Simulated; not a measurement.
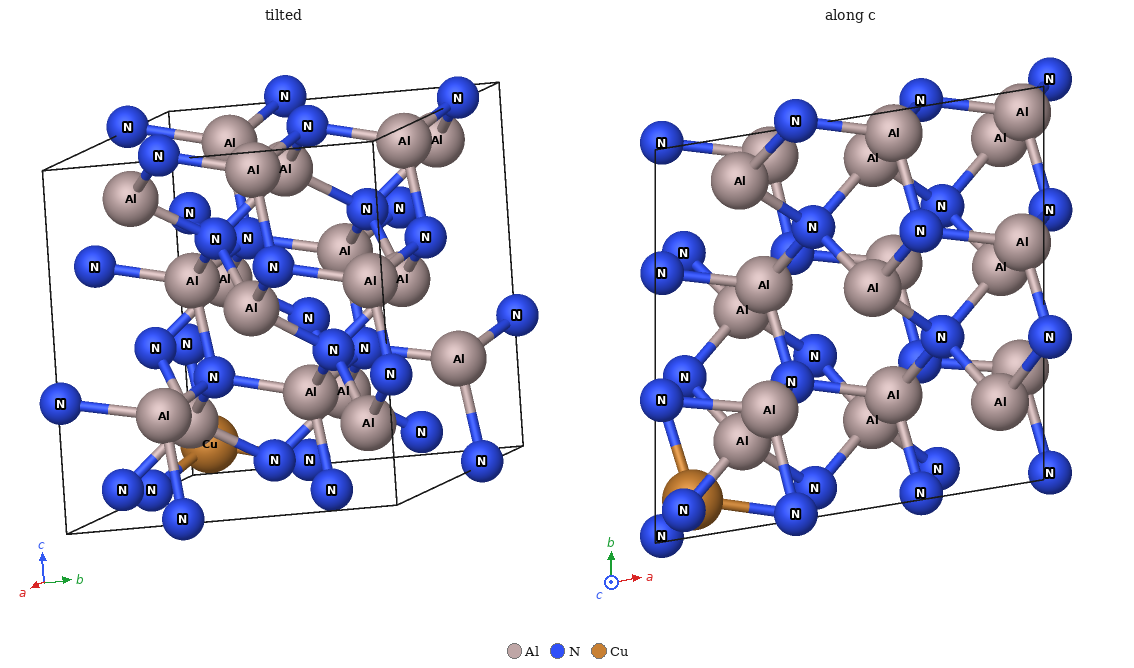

Structure drawing (ball-and-stick), viewed slightly off an axis and along the c axis. The wireframe shows the simulation cell.

Summary of the structure:

The stoichiometry is Al₁₈CuN₁₈. Its lattice is rhombohedral (trigonal R), its space group R3m (No. 160). One cell contains 18 Al, 1 Cu, 18 N, 37 atoms in all. Coordination numbers (contacts within bonding distance): Al 4 to 5 (mean 4.3), Cu 9 and N 4 to 5 (mean 4.2).

The model was built from a structure listed in the Materials Project, repeated into a supercell with a point defect put in. The atoms were relaxed in a fixed cell with the program, DFT PBE, scalar-relativistic, plane waves, PAW.

Time and hardware: the PBE relaxation behind this (37 atoms in its input) took 3.2 min of wall time on 4 threads of virtual AMD Turin (Zen 5), with a peak memory of 1.3 GiB. The host was shared with other jobs. The program was a development build.
